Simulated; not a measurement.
InRh: phonon calculation (part 1 of 2)

System: InRh (Pm-3m, 2 atoms in the cell).
Method: DFT PBE, scalar-relativistic, plane waves, PAW, no spin polarisation.

The structure derives from an entry of the Crystallography Open Database. It belongs to a series of runs on one base structure; here: electron-phonon coupling, resistivity and closed forms of Tc. Figures and captions count atoms from 1; the log counts them from 0 in places.

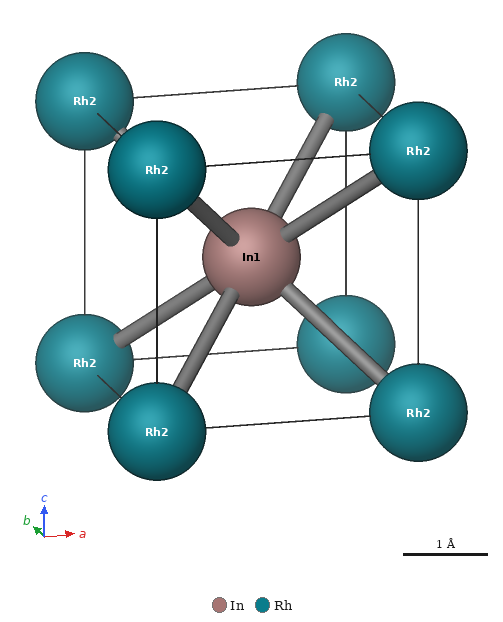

Fig. 1: The input geometry (ball-and-stick view of the cell of the calculation, seen slightly off an axis; atoms are numbered from 1 in the order of the input).

Input
```yaml
crystal:
  lattice:
    - [3.2372860577, 0.0, 0.0]
    - [0.0, 3.2372860577, 0.0]
    - [0.0, 0.0, 3.2372860577]
  atoms:
    - { symbol: In, position: [0.5, 0.5, 0.5] }
    - { symbol: Rh, position: [0.0, 0.0, 0.0] }
basis:
  ecutwfc: 420
  ecutrho_ratio: 4
kpoints:
  mp_grid: { grid: [10, 10, 10] }
hamiltonian:
  xc: pbe
scf:
  occupations: { method: methfessel_paxton, width: 0.2 }
output: {}
phonons:
  supercell: [2, 2, 2]
  qpath:
    path:
      - [[0.0, 0.0, 0.0], [0.0, 0.5, 0.0], [0.5, 0.5, 0.0], [0.0, 0.0, 0.0], [0.5, 0.5, 0.5], [0.0, 0.5, 0.0]]
      - [[0.5, 0.5, 0.5], [0.5, 0.5, 0.0]]
    npoints: 6
  electrical_resistivity: { mesh: [20, 20, 20], temperatures: [50, 100, 200, 300, 500] }
  superconductivity: { mesh: [20, 20, 20], eliashberg_equations: false }
```

Run on 8 threads of Intel Xeon (Granite Rapids), 32 GiB of memory available, shared host.

Run as:
```bash
dft run input.yaml --threads 8 --pin off --max-ram 15360MiB --backend cpu --events-out ev --progress --plain --runs-dir out
```

Output
```
Engine: dft, x86_64-unknown-linux-gnu
Pseudopotentials: kind: paw
Pseudopotential: In, paw, valence charge 13, recommended cutoff 420 eV (normal), In.paw
Pseudopotential: Rh, paw, valence charge 17, recommended cutoff 420 eV (normal), Rh.paw
Functional definition: PBE
  parameter kappa = 0.804
  parameter beta = 0.06672455060314922
  exchange = pbe_x(kappa = kappa, mu = beta*pi^2/3)
  correlation = pbe_c(beta = beta)
Crystal: 16 atoms, lattice volume = 271.415 Å³
Basis set: ecut = 420 eV, 5377 PW (Γ), exchange–correlation on 90×90×90 points (8 copies of the dense FFT grid, shifted against one another)
Bands: 152, of which v1, the nominal top of the filled ones, is band 120 counted from 1 (119 counted from 0)
Symmetry: 384 space group operations
k-points: 10 of 125
Non-local potential: In, projectors of the file, l = 0: 2, l = 1: 2, l = 2: 2, l = 3: 2
Non-local potential: Rh, projectors of the file, l = 0: 3, l = 1: 2, l = 2: 2, l = 3: 1
PAW form: soft (Blöchl's): semilocal exchange-correlation on the pseudo side does not see the compensation charge
PAW one-centre angular grid: In, 590 points (default); XC on 64 Gauss nodes
PAW one-centre angular grid: Rh, 590 points (default); XC on 64 Gauss nodes
Initial density: handed on by an earlier stage of this run
Initial wavefunctions: those handed on with the density
Functional: x = pbe(κ = 0.804, μ = 0.2195149727645171), c = pbe(β = 0.06672455060314922)
SCF iter   1: F=—  HF=-96012.185572 eV  |F-HF|=—  |Δ(HF+E_count)|=         —  Δρ=3.38e-8  dr2=2.06e-12  ethr=1.00e-12  ⟨swp⟩=3.0  Hψ=3832  notcnv=0  defer=50
preconditioner: auto → Kerker (q_TF=auto, 2.673 Å⁻¹)  [metal: Δε(μ)=0.004 eV  Ē_g=13.242 eV  σ=0.200 eV  W_gap=0.02  n_scr=80 (ndim 8)  ℏωp=29.9 eV  f_vac=0.000  D(μ)=11.87/eV (n_scr^D=92)]
SCF iter   2: F=-96012.185572 eV  HF=-96012.185572 eV  |F-HF|=1.46e-11  |Δ(HF+E_count)|=  1.46e-11  S|Δr|=    0.00e0  Δρ=1.67e-8  dr2=5.17e-13  ethr=1.00e-12  ⟨swp⟩=8.4  Hψ=4574  notcnv=0
SCF 1 converged in 2 iterations: F = -96012.185572 eV  dr2 = 5.17e-13
  greatest PAW one-centre occupation: 1.000 electrons in one spin orbital (limit 2), on the Rh atom at site 15 (counted from 0), in its partial waves of l = 0
Crystal: 2 atoms, lattice volume = 33.927 Å³
Basis set: ecut = 420 eV, 691 PW (Γ), exchange–correlation on 48×48×48 points (8 copies of the dense FFT grid, shifted against one another)
Bands: 19, of which v1, the nominal top of the filled ones, is band 15 counted from 1 (14 counted from 0)
Symmetry: 48 space group operations
k-points: 56 of 1000
Initial density: read from a saved state, or passed on in memory by an earlier SCF of this step, an earlier step, the calling program or the single point that the run made first
Initial wavefunctions: pseudopotential atomic-orbital guess
iter 1 solved again at ethr=6.03e-9 eV; its pass at ethr=3.10e-3 eV (dr2=1.81e-6 eV) is discarded
SCF iter   1: F=—  HF=-12001.523197 eV  |F-HF|=—  |Δ(HF+E_count)|=         —  Δρ=2.58e-7  dr2=8.69e-12  ethr=6.03e-9  ⟨swp⟩=4.1  Hψ=8061  notcnv=0
eigensolver tolerance schedule: the retry pair's looser diagonalisation over-reported the residual by 208122.78 of it (diagonalisation noise at 0.68 of the residual, at the tolerance the schedule requests for it); recorded, not acted on — ethr = c·dr2/N_el stays at c = 1.0e-1
preconditioner: auto → none  [metal: Δε(μ)=0.004 eV  Ē_g=13.437 eV  σ=0.200 eV  W_gap=0.02  n_scr=6 (ndim 8)  ℏωp=29.9 eV  f_vac=0.000  D(μ)=1.48/eV (n_scr^D=18)]
SCF iter   2: F=-12001.523196 eV  HF=-12001.523196 eV  |F-HF|=1.82e-12  |Δ(HF+E_count)|=   8.31e-7  S|Δr|=    0.00e0  Δρ=1.34e-7  dr2=4.34e-12  ethr=1.00e-12  ⟨swp⟩=5.4  Hψ=3945  notcnv=0
SCF 2 converged in 2 iterations: F = -12001.523196 eV  dr2 = 4.34e-12
  greatest PAW one-centre occupation: 1.000 electrons in one spin orbital (limit 2), on the Rh atom at site 1 (counted from 0), in its partial waves of l = 0
phonons: the bands overlap, so this run is a metal and interpolates without the dipole-dipole term. If the crystal is really an insulator or semiconductor, its LO-TO splitting is missing
Symmetry: 8 space group operations
k-points: 18 of 125 (time reversal used)
iter 1 solved again at ethr=4.57e-8 eV; its pass at ethr=3.10e-3 eV (dr2=1.10e-4 eV) is discarded
SCF iter   1: F=—  HF=-96012.185799 eV  |F-HF|=—  |Δ(HF+E_count)|=         —  Δρ=8.67e-5  dr2=9.69e-6  ethr=4.57e-8  ⟨swp⟩=2.9  Hψ=9884  notcnv=0  defer=18
SCF iter   2: F=—  HF=-96012.185554 eV  |F-HF|=—  |Δ(HF+E_count)|=   2.45e-4  S|Δr|=    0.00e0  Δρ=4.81e-5  dr2=3.79e-6  ethr=4.04e-9  ⟨swp⟩=1.9  Hψ=2664  notcnv=0  defer=18
SCF iter   3: F=—  HF=-96012.185553 eV  |F-HF|=—  |Δ(HF+E_count)|=   8.33e-7  S|Δr|=    0.00e0  Δρ=1.04e-5  dr2=4.92e-7  ethr=1.58e-9  ⟨swp⟩=2.0  Hψ=4288  notcnv=0  defer=18
SCF iter   4: F=—  HF=-96012.185553 eV  |F-HF|=—  |Δ(HF+E_count)|=   1.01e-7  S|Δr|=    0.00e0  Δρ=3.14e-6  dr2=3.50e-8  ethr=2.05e-10  ⟨swp⟩=2.0  Hψ=3215  notcnv=0  defer=18
SCF iter   5: F=—  HF=-96012.185553 eV  |F-HF|=—  |Δ(HF+E_count)|=   2.74e-9  S|Δr|=    0.00e0  Δρ=1.49e-6  dr2=7.17e-9  ethr=1.46e-11  ⟨swp⟩=2.6  Hψ=4219  notcnv=0  defer=18
SCF iter   6: F=—  HF=-96012.185553 eV  |F-HF|=—  |Δ(HF+E_count)|=   1.27e-9  S|Δr|=    0.00e0  Δρ=5.58e-7  dr2=1.05e-9  ethr=2.99e-12  ⟨swp⟩=2.0  Hψ=3160  notcnv=0  defer=18
SCF iter   7: F=—  HF=-96012.185553 eV  |F-HF|=—  |Δ(HF+E_count)|=  1.46e-10  S|Δr|=    0.00e0  Δρ=1.10e-7  dr2=4.98e-11  ethr=1.00e-12  ⟨swp⟩=2.0  Hψ=2998  notcnv=0  defer=18
SCF iter   8: F=—  HF=-96012.185553 eV  |F-HF|=—  |Δ(HF+E_count)|=    0.00e0  S|Δr|=    0.00e0  Δρ=6.93e-8  dr2=9.51e-12  ethr=1.00e-12  ⟨swp⟩=1.0  Hψ=2346  notcnv=0  defer=18
SCF iter   9: F=-96012.185553 eV  HF=-96012.185553 eV  |F-HF|=0.00e0  |Δ(HF+E_count)|=  2.91e-11  S|Δr|=    0.00e0  Δρ=1.25e-8  dr2=5.86e-13  ethr=1.00e-12  ⟨swp⟩=4.9  Hψ=9121  notcnv=0
SCF 3 converged in 9 iterations: F = -96012.185553 eV  dr2 = 5.86e-13
Symmetry: 4 space group operations
k-points: 27 of 125 (time reversal used)
iter 1 solved again at ethr=1.41e-8 eV; its pass at ethr=3.10e-3 eV (dr2=3.39e-5 eV) is discarded
SCF iter   1: F=—  HF=-96012.185776 eV  |F-HF|=—  |Δ(HF+E_count)|=         —  Δρ=1.08e-4  dr2=4.73e-5  ethr=1.41e-8  ⟨swp⟩=3.0  Hψ=14425  notcnv=0  defer=27
SCF iter   2: F=—  HF=-96012.185766 eV  |F-HF|=—  |Δ(HF+E_count)|=   1.08e-5  S|Δr|=    0.00e0  Δρ=4.89e-5  dr2=1.40e-5  ethr=1.41e-8  ⟨swp⟩=1.6  Hψ=3902  notcnv=0  defer=27
SCF iter   3: F=—  HF=-96012.185546 eV  |F-HF|=—  |Δ(HF+E_count)|=   2.20e-4  S|Δr|=    0.00e0  Δρ=9.71e-6  dr2=9.09e-7  ethr=5.84e-9  ⟨swp⟩=2.4  Hψ=5791  notcnv=0  defer=27
SCF iter   4: F=—  HF=-96012.185546 eV  |F-HF|=—  |Δ(HF+E_count)|=   1.01e-7  S|Δr|=    0.00e0  Δρ=2.97e-6  dr2=5.68e-8  ethr=3.79e-10  ⟨swp⟩=2.2  Hψ=4795  notcnv=0  defer=27
SCF iter   5: F=—  HF=-96012.185546 eV  |F-HF|=—  |Δ(HF+E_count)|=   1.05e-8  S|Δr|=    0.00e0  Δρ=1.06e-6  dr2=6.18e-9  ethr=2.37e-11  ⟨swp⟩=2.3  Hψ=5727  notcnv=0  defer=27
SCF iter   6: F=—  HF=-96012.185546 eV  |F-HF|=—  |Δ(HF+E_count)|=  8.88e-10  S|Δr|=    0.00e0  Δρ=3.81e-7  dr2=3.57e-10  ethr=2.57e-12  ⟨swp⟩=2.0  Hψ=5117  notcnv=0  defer=27
SCF iter   7: F=—  HF=-96012.185546 eV  |F-HF|=—  |Δ(HF+E_count)|=    0.00e0  S|Δr|=    0.00e0  Δρ=1.24e-7  dr2=5.00e-11  ethr=1.00e-12  ⟨swp⟩=1.0  Hψ=3512  notcnv=0  defer=27
SCF iter   8: F=-96012.185546 eV  HF=-96012.185546 eV  |F-HF|=4.37e-11  |Δ(HF+E_count)|=    0.00e0  S|Δr|=    0.00e0  Δρ=5.95e-8  dr2=4.54e-12  ethr=1.00e-12  ⟨swp⟩=4.0  Hψ=15665  notcnv=0
SCF 4 converged in 8 iterations: F = -96012.185546 eV  dr2 = 4.54e-12
  greatest PAW one-centre occupation: 1.000 electrons in one spin orbital (limit 2), on the Rh atom at site 13 (counted from 0), in its partial waves of l = 0
Initial density: superposition of atomic densities (neutral atoms: chi_scale 0, normalization atom), corrected by the library's trained network
SCF iter   1: F=—  HF=-12001.522394 eV  |F-HF|=—  |Δ(HF+E_count)|=         —  Δρ=1.27e-3  dr2=2.06e-4  ethr=1.77e-3  ⟨swp⟩=5.0  Hψ=4416  notcnv=0
preconditioner: auto → none  [metal: Δε(μ)=0.004 eV  Ē_g=13.440 eV  σ=0.200 eV  W_gap=0.02  n_scr=6 (ndim 8)  ℏωp=29.9 eV  f_vac=0.000  D(μ)=1.49/eV (n_scr^D=18)  sad-step TF]
SCF iter   2: F=—  HF=-12001.523115 eV  |F-HF|=—  |Δ(HF+E_count)|=   7.21e-4  S|Δr|=    0.00e0  Δρ=7.30e-4  dr2=8.01e-5  ethr=6.88e-7  ⟨swp⟩=3.0  Hψ=2651  notcnv=0
SCF iter   3: F=—  HF=-12001.523198 eV  |F-HF|=—  |Δ(HF+E_count)|=   8.33e-5  S|Δr|=    0.00e0  Δρ=1.49e-4  dr2=6.62e-6  ethr=2.67e-7  ⟨swp⟩=2.0  Hψ=1674  notcnv=0
SCF iter   4: F=—  HF=-12001.523196 eV  |F-HF|=—  |Δ(HF+E_count)|=   2.04e-6  S|Δr|=    0.00e0  Δρ=4.05e-5  dr2=2.59e-7  ethr=2.21e-8  ⟨swp⟩=2.0  Hψ=1407  notcnv=0
SCF iter   5: F=—  HF=-12001.523196 eV  |F-HF|=—  |Δ(HF+E_count)|=   4.84e-7  S|Δr|=    0.00e0  Δρ=8.35e-6  dr2=1.45e-8  ethr=8.63e-10  ⟨swp⟩=2.3  Hψ=1533  notcnv=0
SCF iter   6: F=—  HF=-12001.523196 eV  |F-HF|=—  |Δ(HF+E_count)|=   1.26e-9  S|Δr|=    0.00e0  Δρ=2.01e-6  dr2=4.34e-10  ethr=4.84e-11  ⟨swp⟩=2.0  Hψ=1913  notcnv=0
SCF iter   7: F=-12001.523196 eV  HF=-12001.523196 eV  |F-HF|=5.82e-11  |Δ(HF+E_count)|=  4.58e-10  S|Δr|=    0.00e0  Δρ=4.84e-7  dr2=6.25e-11  ethr=1.00e-12  ⟨swp⟩=2.6  Hψ=2187  notcnv=0
SCF 5 converged in 7 iterations: F = -12001.523196 eV  dr2 = 6.25e-11
NSCF: frozen V_eff on 286 k-points
SCF converged after 2 iterations
Stability not checked: this state was not tested for a lower state beside it, because cold or Methfessel-Paxton smearing, or corrected tetrahedra, fill the levels in a way that the test cannot read (fill_not_monotonic; see scf.lower_state_search)
Free energy (F): -96012.185572 eV
Harris-Foulkes:  -96012.185572 eV  (|F-HF|=1.46e-11)
Internal energy: -96012.156783 eV  (E = F + TS)
E sigma→0 (E₀):  -96012.178375 eV
Entropy (-TS):   -0.028789 eV (-1.799 meV/atom)
Fermi energy:    17.388099 eV
--- Per-component energies (eV) ---
  E_band       = -766.947917
  E_kinetic    = 6571.710275
  E_local      = -21517.833055  (includes V_loc(G=0)·N_el)
  E_nonlocal   = 5802.248500
  E_hartree    = 8023.352517
  E_xc         = -3502.055121
  E_vxc        = -3030.337046  (∫ρ·V_xc dr)
  E_paw        = -61962.320396  (= ΣΔE_a)
  E_vpaw       = -4639.448805  (= ΣTr[D̂ρ^β])
  E_aug_tail   = 0.007186  (compensation charges beyond the density's cutoff)
  E_ewald      = -29427.266689
  E_smearing   = -0.028789  (= −TS)
  E_closure    = -0.000000  (closes the sum)
  Σ components = -96012.185572   (vs F -96012.185572, Δ=0.00e0)
--- Forces (eV/Å), atoms counted from 1 ---
  atom   1  In    -0.00000000     0.00000000     0.00000000
  atom   2  Rh     0.00000000     0.00000000    -0.00000000
  atom   3  In    -0.00000000     0.00000000    -0.00000000
  atom   4  Rh     0.00000000     0.00000000     0.00000000
  atom   5  In     0.00000000    -0.00000000     0.00000000
  atom   6  Rh     0.00000000     0.00000000    -0.00000000
  atom   7  In    -0.00000000    -0.00000000    -0.00000000
  atom   8  Rh     0.00000000     0.00000000     0.00000000
  atom   9  In    -0.00000000    -0.00000000     0.00000000
  atom  10  Rh     0.00000000     0.00000000     0.00000000
  atom  11  In     0.00000000    -0.00000000    -0.00000000
  atom  12  Rh     0.00000000    -0.00000000     0.00000000
  atom  13  In     0.00000000    -0.00000000     0.00000000
  atom  14  Rh     0.00000000    -0.00000000     0.00000000
  atom  15  In     0.00000000    -0.00000000    -0.00000000
  atom  16  Rh     0.00000000    -0.00000000    -0.00000000
  max |Σ_I F_I| component: 1.40e-27 eV/Å
--- Band table (eV; the first three rows and the last of 10) ---
```

Timing: the PBE phonon run behind this took 20 s on 8 threads of Intel Xeon 6975P-C (Granite Rapids). The machine was shared, so the time is rough. The program was a development build.
